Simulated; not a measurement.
**Run report: GaSb, geometry relaxation (part 1 of 3)**

GaSb (16 atoms in the cell), computed with DFT PBE, scalar-relativistic, plane waves, PAW.

The structure derives from an entry of the Crystallography Open Database. The run did not end well. It belongs to a series of runs on one base structure; here: wire along [0 0 1], 16 atoms a period. Figures and captions count atoms from 1; the log counts them from 0 in places.

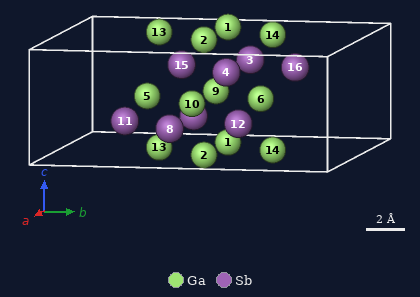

The starting structure (spheres-only view of the cell of the calculation, with the vacuum cut short, seen slightly off an axis; atoms are numbered from 1 in the order of the input). An atom can appear more than once, as a periodic image.

The input:
```yaml
crystal:
  lattice:
    - [18.3, 0.0, 0.0]
    - [0.0, 18.6, 0.0]
    - [0.0, 0.0, 6.2138412681]
  atoms:
    - { symbol: Ga, position: [0.2453343743, 0.5, 0.0], spin: 0.3 }
    - { symbol: Ga, position: [0.5848885419, 0.5, 0.0], spin: 0.3 }
    - { symbol: Sb, position: [0.3302229162, 0.5835193719, 0.75], spin: 0.3 }
    - { symbol: Sb, position: [0.6697770838, 0.5835193719, 0.75], spin: 0.3 }
    - { symbol: Ga, position: [0.5848885419, 0.3329612562, 0.5], spin: 0.3 }
    - { symbol: Ga, position: [0.5848885419, 0.6670387438, 0.5], spin: 0.3 }
    - { symbol: Sb, position: [0.3302229162, 0.4164806281, 0.25], spin: 0.3 }
    - { symbol: Sb, position: [0.6697770838, 0.4164806281, 0.25], spin: 0.3 }
    - { symbol: Ga, position: [0.4151114581, 0.5, 0.5], spin: 0.3 }
    - { symbol: Ga, position: [0.7546656257, 0.5, 0.5], spin: 0.3 }
    - { symbol: Sb, position: [0.5, 0.2494418844, 0.25], spin: 0.3 }
    - { symbol: Sb, position: [0.5, 0.5835193719, 0.25], spin: 0.3 }
    - { symbol: Ga, position: [0.4151114581, 0.3329612562, 0.0], spin: 0.3 }
    - { symbol: Ga, position: [0.4151114581, 0.6670387438, 0.0], spin: 0.3 }
    - { symbol: Sb, position: [0.5, 0.4164806281, 0.75], spin: 0.3 }
    - { symbol: Sb, position: [0.5, 0.7505581156, 0.75], spin: 0.3 }
basis:
  ecutwfc: 420
kpoints:
  mp_grid: { grid: [1, 1, 9] }
hamiltonian:
  xc: pbe
scf:
  occupations: { method: gaussian, width: 0.05 }
  lower_state_search: "off"
output:
  forces: true
  stress: true
  eigenvalues: true
  populations: true
  write_density: true
  write_potential: true
  elf: true
  volumetric_format: npy
magnetization:
  spin_polarized: true
relax:
  adjacent_minimum: "off"
  f_tol: 0.02
  max_steps: 45
  cell: { fix: [a, b, alpha, beta, gamma], stress_tol: 0.03 }
```

Launched with:
```bash
dft run input.yaml --threads 4 --pin off --max-ram 11264MiB --backend cpu --events-out ev --progress --plain --runs-dir out
```

What the program printed:
```
Engine: dft, aarch64-unknown-linux-gnu
Pseudopotentials: kind: paw
Pseudopotential: Ga, paw, valence charge 13, recommended cutoff 420 eV (normal), Ga.paw
Pseudopotential: Sb, paw, valence charge 15, recommended cutoff 420 eV (normal), Sb.paw
Functional definition: PBE
  parameter kappa = 0.804
  parameter beta = 0.06672455060314922
  exchange = pbe_x(kappa = kappa, mu = beta*pi^2/3)
  correlation = pbe_c(beta = beta)
Crystal: 16 atoms, lattice volume = 2115.067 Å³
Basis set: ecut = 420 eV, 41379 PW (Γ), exchange–correlation on 250×250×90 points (8 copies of the dense FFT grid, shifted against one another)
Bands: 138, of which v1, the nominal top of the filled ones, is band 112 counted from 1 (111 counted from 0)
Symmetry: 4 space group operations
Space group: P2221 (ITA 17), of the structure as read, at distance tolerance 1.3e-4 Å
Magnetic group: BNS 17.7 (UNI 105), of the structure as read, at distance tolerance 1.3e-4 Å
k-points: 5 of 9
Non-local potential: Ga, projectors of the file, l = 0: 2, l = 1: 2, l = 2: 3, l = 3: 1
Non-local potential: Sb, projectors of the file, l = 0: 2, l = 1: 2, l = 2: 2, l = 3: 2
PAW form: soft (Blöchl's): semilocal exchange-correlation on the pseudo side does not see the compensation charge
PAW one-centre angular grid: Ga, 590 points (default); XC on 64 Gauss nodes
PAW one-centre angular grid: Sb, 590 points (default); XC on 64 Gauss nodes
Initial density: superposition of atomic densities (neutral atoms: chi_scale 0, normalization atom)
Starting moments: Σ|m| = 4.8 μB on 16 of 16 sites
Initial wavefunctions: pseudopotential atomic-orbital guess
Functional: x = pbe(κ = 0.804, μ = 0.2195149727645171), c = pbe(β = 0.06672455060314922)
iter 1 solved again at ethr=2.93e-3 eV; its pass at ethr=3.10e-3 eV (dr2=6.55e0 eV) is discarded
SCF iter   1: F=—  HF=-82133.260687 eV  |F-HF|=—  |Δ(HF+E_count)|=         —  Δρ=1.19e-2 (↑1.14e-2 ↓1.19e-2)  dr2=6.57e0  dr2_m=2.00e0  M=0.074 μB ∫|m|=0.141 μB  β_m=0.30  ethr=2.93e-3  ⟨swp⟩=3.3  Hψ=7131  notcnv=0
preconditioner: auto → Resta (q_TF=auto, 1.877 Å⁻¹)  ε∞=1.6  [insulator: Δε(μ)=0.099 eV  Ē_g=12.769 eV  σ=0.050 eV  W_gap=0.84  n_scr=234 (ndim 8)  ℏωp=9.7 eV  f_vac=0.684  D(μ)=4.24/eV (n_scr^D=8)  ε∞_Penn≈1.6  vacuum switching on, ρ_ref=1.2e-2 e/Å³]
spin=Collinear: Resta preconditioning applied to the charge; magnetization (m = ρ↑ − ρ↓) channel mixes plain (no charge-response kernel on spin).
SCF iter   2: F=—  HF=-82132.385793 eV  |F-HF|=—  |Δ(HF+E_count)|=   8.75e-1  Δρ=8.22e-3 (↑7.73e-3 ↓8.22e-3)  dr2=2.28e0  dr2_m=9.75e-1  M=0.765 μB ∫|m|=0.766 μB  β_m=0.30  ethr=2.93e-3  ⟨swp⟩=4.3  Hψ=2775  notcnv=0  defer=57
preconditioner: auto → LDOS  [metal: Δε(μ)=0.010 eV  Ē_g=12.864 eV  σ=0.050 eV  W_gap=0.11  n_scr=234 (ndim 8)  ℏωp=9.7 eV  f_vac=0.688  D(μ)=21.99/eV (n_scr^D=88)]
spin=Collinear: LDOS preconditioning applied to the charge; magnetization (m = ρ↑ − ρ↓) channel mixes plain (no charge-response kernel on spin).
SCF iter   3: F=—  HF=-82132.257221 eV  |F-HF|=—  |Δ(HF+E_count)|=   1.29e-1  Δρ=5.94e-3 (↑5.28e-3 ↓5.94e-3)  dr2=8.80e-1  dr2_m=4.83e-1  M=0.781 μB ∫|m|=0.781 μB  β_m=0.30  ethr=1.02e-3  ⟨swp⟩=1.6  Hψ=1401  notcnv=0  defer=106
SCF iter   4: F=—  HF=-82132.171692 eV  |F-HF|=—  |Δ(HF+E_count)|=   8.55e-2  Δρ=3.83e-3 (↑3.39e-3 ↓3.83e-3)  dr2=1.44e-1  dr2_m=2.41e-1  M=0.739 μB ∫|m|=0.740 μB  β_m=0.30  ethr=3.93e-4  ⟨swp⟩=2.1  Hψ=1531  notcnv=0  defer=178
SCF iter   5: F=—  HF=-82132.190290 eV  |F-HF|=—  |Δ(HF+E_count)|=   1.86e-2  Δρ=2.53e-3 (↑2.49e-3 ↓2.53e-3)  dr2=3.11e-2  dr2_m=1.20e-1  M=0.775 μB ∫|m|=0.777 μB  β_m=0.30  ethr=6.43e-5  ⟨swp⟩=2.0  Hψ=1337  notcnv=0  defer=180
SCF iter   6: F=—  HF=-82132.199391 eV  |F-HF|=—  |Δ(HF+E_count)|=   9.10e-3  Δρ=1.83e-3 (↑1.83e-3 ↓1.71e-3)  dr2=8.15e-3  dr2_m=5.97e-2  M=0.817 μB ∫|m|=0.822 μB  β_m=0.30  ethr=1.39e-5  ⟨swp⟩=1.9  Hψ=1416  notcnv=0  defer=180
SCF iter   7: F=—  HF=-82132.204264 eV  |F-HF|=—  |Δ(HF+E_count)|=   4.87e-3  Δρ=1.25e-3 (↑1.25e-3 ↓1.25e-3)  dr2=1.42e-3  dr2_m=3.01e-2  M=0.881 μB ∫|m|=0.890 μB  β_m=0.30  ethr=3.64e-6  ⟨swp⟩=2.4  Hψ=2149  notcnv=0  defer=180
SCF iter   8: F=—  HF=-82132.207563 eV  |F-HF|=—  |Δ(HF+E_count)|=   3.30e-3  Δρ=9.29e-4 (↑9.29e-4 ↓8.62e-4)  dr2=9.68e-4  dr2_m=1.55e-2  M=0.950 μB ∫|m|=0.963 μB  β_m=0.30  ethr=6.35e-7  ⟨swp⟩=2.0  Hψ=2326  notcnv=0  defer=180
SCF iter   9: F=—  HF=-82132.210868 eV  |F-HF|=—  |Δ(HF+E_count)|=   3.31e-3  Δρ=6.78e-4 (↑6.78e-4 ↓6.53e-4)  dr2=4.57e-4  dr2_m=8.55e-3  M=1.030 μB ∫|m|=1.048 μB  β_m=0.30  ethr=4.32e-7  ⟨swp⟩=2.0  Hψ=1611  notcnv=0  defer=180
SCF iter  10: F=—  HF=-82132.214488 eV  |F-HF|=—  |Δ(HF+E_count)|=   3.62e-3  Δρ=5.47e-4 (↑5.47e-4 ↓5.17e-4)  dr2=6.37e-4  dr2_m=5.46e-3  M=1.118 μB ∫|m|=1.145 μB  β_m=0.30  ethr=2.04e-7  ⟨swp⟩=2.0  Hψ=2149  notcnv=0  defer=180
SCF iter  11: F=—  HF=-82132.218759 eV  |F-HF|=—  |Δ(HF+E_count)|=   4.27e-3  Δρ=4.97e-4 (↑4.97e-4 ↓4.48e-4)  dr2=1.20e-3  dr2_m=4.28e-3  M=1.216 μB ∫|m|=1.258 μB  β_m=0.30  ethr=2.04e-7  ⟨swp⟩=2.0  Hψ=2148  notcnv=0  defer=180
SCF iter  12: F=—  HF=-82132.224020 eV  |F-HF|=—  |Δ(HF+E_count)|=   5.26e-3  Δρ=5.08e-4 (↑5.08e-4 ↓4.26e-4)  dr2=3.67e-3  dr2_m=4.09e-3  M=1.328 μB ∫|m|=1.396 μB  β_m=0.30  ethr=2.04e-7  ⟨swp⟩=2.5  Hψ=2237  notcnv=0  defer=180
SCF iter  13: F=—  HF=-82132.230014 eV  |F-HF|=—  |Δ(HF+E_count)|=   5.99e-3  Δρ=5.13e-4 (↑5.13e-4 ↓4.31e-4)  dr2=3.96e-3  dr2_m=4.17e-3  M=1.431 μB ∫|m|=1.534 μB  β_m=0.30  ethr=2.04e-7  ⟨swp⟩=2.8  Hψ=2244  notcnv=0  defer=180
SCF iter  14: F=—  HF=-82132.236750 eV  |F-HF|=—  |Δ(HF+E_count)|=   6.74e-3  Δρ=5.29e-4 (↑5.29e-4 ↓4.38e-4)  dr2=5.18e-3  dr2_m=4.31e-3  M=1.534 μB ∫|m|=1.676 μB  β_m=0.30  ethr=2.04e-7  ⟨swp⟩=2.9  Hψ=2264  notcnv=0  defer=180
SCF iter  15: F=—  HF=-82132.244172 eV  |F-HF|=—  |Δ(HF+E_count)|=   7.42e-3  Δρ=5.45e-4 (↑5.45e-4 ↓4.50e-4)  dr2=8.52e-3  dr2_m=4.39e-3  M=1.634 μB ∫|m|=1.818 μB  β_m=0.30  ethr=2.04e-7  ⟨swp⟩=3.0  Hψ=2337  notcnv=0  defer=180
SCF iter  16: F=—  HF=-82132.250966 eV  |F-HF|=—  |Δ(HF+E_count)|=   6.79e-3  Δρ=5.14e-4 (↑5.14e-4 ↓4.42e-4)  dr2=6.36e-3  dr2_m=4.09e-3  M=1.705 μB ∫|m|=1.939 μB  β_m=0.30  ethr=2.04e-7  ⟨swp⟩=2.6  Hψ=2201  notcnv=0  defer=180
Mixer restart at iter 16: flushing history
spin-set hold released at iteration 16 (site moments' squared step at or under half its running peak, from the soft ceiling on): the magnetisation degrees of freedom join the quasi-Newton model from the next iteration; the mixer history was flushed
SCF iter  17: F=—  HF=-82132.257505 eV  |F-HF|=—  |Δ(HF+E_count)|=   6.54e-3  Δρ=4.71e-4 (↑4.71e-4 ↓4.30e-4)  dr2=5.31e-3  dr2_m=3.66e-3  M=1.764 μB ∫|m|=2.047 μB  β_m=0.28  ethr=2.04e-7  ⟨swp⟩=2.6  Hψ=2202  notcnv=0  defer=180
SCF iter  18: F=—  HF=-82132.276412 eV  |F-HF|=—  |Δ(HF+E_count)|=   1.89e-2  Δρ=3.20e-4 (↑3.01e-4 ↓3.20e-4)  dr2=2.88e-3  dr2_m=1.70e-3  M=1.878 μB ∫|m|=2.362 μB  β_m=0.78  ethr=2.04e-7  ⟨swp⟩=3.0  Hψ=2910  notcnv=0  defer=180
SCF iter  19: F=—  HF=-82132.289257 eV  |F-HF|=—  |Δ(HF+E_count)|=   1.28e-2  Δρ=1.13e-4 (↑1.13e-4 ↓1.10e-4)  dr2=5.22e-4  dr2_m=1.85e-4  M=1.883 μB ∫|m|=2.780 μB  β_m=0.85  ethr=2.04e-7  ⟨swp⟩=4.0  Hψ=2860  notcnv=0  defer=180
SCF iter  20: F=—  HF=-82132.289931 eV  |F-HF|=—  |Δ(HF+E_count)|=   6.74e-4  Δρ=7.16e-5 (↑6.30e-5 ↓7.16e-5)  dr2=1.22e-4  dr2_m=6.80e-5  M=1.832 μB ∫|m|=2.767 μB  β_m=0.84  ethr=2.04e-7  ⟨swp⟩=2.0  Hψ=2330  notcnv=0  defer=180
SCF iter  21: F=—  HF=-82132.290301 eV  |F-HF|=—  |Δ(HF+E_count)|=   3.70e-4  Δρ=4.23e-5 (↑4.23e-5 ↓3.86e-5)  dr2=2.99e-5  dr2_m=2.56e-5  M=1.799 μB ∫|m|=2.789 μB  β_m=0.87  ethr=5.46e-8  ⟨swp⟩=2.9  Hψ=2436  notcnv=0  defer=180
SCF iter  22: F=—  HF=-82132.290115 eV  |F-HF|=—  |Δ(HF+E_count)|=   1.86e-4  Δρ=2.37e-5 (↑2.37e-5 ↓2.33e-5)  dr2=1.41e-5  dr2_m=8.58e-6  M=1.787 μB ∫|m|=2.810 μB  β_m=0.93  ethr=1.33e-8  ⟨swp⟩=3.0  Hψ=2516  notcnv=0  defer=180
SCF iter  23: F=—  HF=-82132.290169 eV  |F-HF|=—  |Δ(HF+E_count)|=   5.41e-5  Δρ=1.35e-5 (↑1.35e-5 ↓1.34e-5)  dr2=1.18e-5  dr2_m=2.00e-6  M=1.779 μB ∫|m|=2.828 μB  β_m=0.83  ethr=6.30e-9  ⟨swp⟩=3.0  Hψ=2590  notcnv=0  defer=180
SCF iter  24: F=—  HF=-82132.290179 eV  |F-HF|=—  |Δ(HF+E_count)|=   9.97e-6  Δρ=4.91e-6 (↑4.56e-6 ↓4.91e-6)  dr2=1.35e-6  dr2_m=3.30e-7  M=1.772 μB ∫|m|=2.832 μB  β_m=0.84  ethr=5.27e-9  ⟨swp⟩=2.0  Hψ=2326  notcnv=0  defer=180
SCF iter  25: F=—  HF=-82132.290181 eV  |F-HF|=—  |Δ(HF+E_count)|=   1.24e-6  Δρ=2.54e-6 (↑2.54e-6 ↓2.25e-6)  dr2=1.74e-7  dr2_m=8.45e-8  M=1.770 μB ∫|m|=2.831 μB  β_m=0.80  ethr=6.01e-10  ⟨swp⟩=2.3  Hψ=2331  notcnv=0  defer=180
iter 26 did not close the SCF: its close was put off for a magnetic moment that had not settled (scf_convergence_deferred on its scf_iter line)
SCF iter  26: F=-82132.290181 eV  HF=-82132.290181 eV  |F-HF|=2.52e-8  |Δ(HF+E_count)|=   7.34e-7  Δρ=8.90e-7 (↑8.90e-7 ↓8.51e-7)  dr2=8.34e-8  dr2_m=7.58e-9  M=1.769 μB ∫|m|=2.833 μB  β_m=0.76  ethr=4.46e-11  ⟨swp⟩=21.1  Hψ=12170  notcnv=0
iter 27 did not close the SCF: its close was put off for a magnetic moment that had not settled (scf_convergence_deferred on its scf_iter line)
SCF iter  27: F=-82132.290181 eV  HF=-82132.290181 eV  |F-HF|=1.38e-8  |Δ(HF+E_count)|=   2.84e-8  Δρ=6.16e-7 (↑5.03e-7 ↓6.16e-7)  dr2=1.24e-8  dr2_m=4.56e-9  M=1.769 μB ∫|m|=2.834 μB  β_m=0.88  ethr=3.72e-11  ⟨swp⟩=7.2  Hψ=8559  notcnv=0
iter 28 did not close the SCF: its close was put off for a magnetic moment that had not settled (scf_convergence_deferred on its scf_iter line)
SCF iter  28: F=-82132.290181 eV  HF=-82132.290181 eV  |F-HF|=2.85e-9  |Δ(HF+E_count)|=   3.41e-8  Δρ=2.92e-7 (↑2.79e-7 ↓2.92e-7)  dr2=5.59e-9  dr2_m=5.77e-10  M=1.769 μB ∫|m|=2.834 μB  β_m=0.73  ethr=5.55e-12  ⟨swp⟩=7.6  Hψ=8616  notcnv=0
SCF iter  29: F=-82132.290181 eV  HF=-82132.290181 eV  |F-HF|=1.56e-9  |Δ(HF+E_count)|=   3.30e-9  Δρ=1.43e-7 (↑9.48e-8 ↓1.43e-7)  dr2=2.38e-9  dr2_m=1.29e-10  M=1.769 μB ∫|m|=2.834 μB  ethr=2.49e-12  ⟨swp⟩=8.0  Hψ=7477  notcnv=0
SCF 1 converged in 29 iterations: F = -82132.290181 eV  dr2 = 2.38e-9
  greatest PAW one-centre occupation: 0.996 electrons in one spin orbital (limit 2), on the Sb atom at site 15 (counted from 0), in its partial waves of l = 2
relax step   1: F+E_penalty+E_count = -82132.29018135 eV  Δ(F+E_penalty+E_count) = +0.000e0 eV  max|allowed force component| = 5.480e-1 eV/Å  Δτ_max = 0.0000 Å  P = -0.095 GPa  Ω = 2115.067 Å³  fix = [a, b, alpha, beta, gamma]  reactions: a -0.187, b -0.039 GPa  (29 SCF iters, dr2 threshold 1.00e-7 eV, accepted)
Crystal: 16 atoms, lattice volume = 2115.159 Å³
Basis set: ecut = 420 eV, 41395 PW (Γ), exchange–correlation on 250×250×90 points (8 copies of the dense FFT grid, shifted against one another)
Initial density: handed on by an earlier stage of this run
Starting moments: Σ|m| = 4.8 μB on 16 of 16 sites; this step starts from the density that it was given
Initial wavefunctions: those handed on with the density
iter 1 solved again at ethr=1.63e-4 eV; its pass at ethr=3.10e-3 eV (dr2=3.66e-1 eV) is discarded
```

Cost: the PBE cell relaxation behind this (16 atoms in its input) was stopped at its time limit after 52 min of wall time on 4 threads of Arm Neoverse V1, with a peak memory of 6.3 GiB. The host was shared with other jobs. The program was a development build.
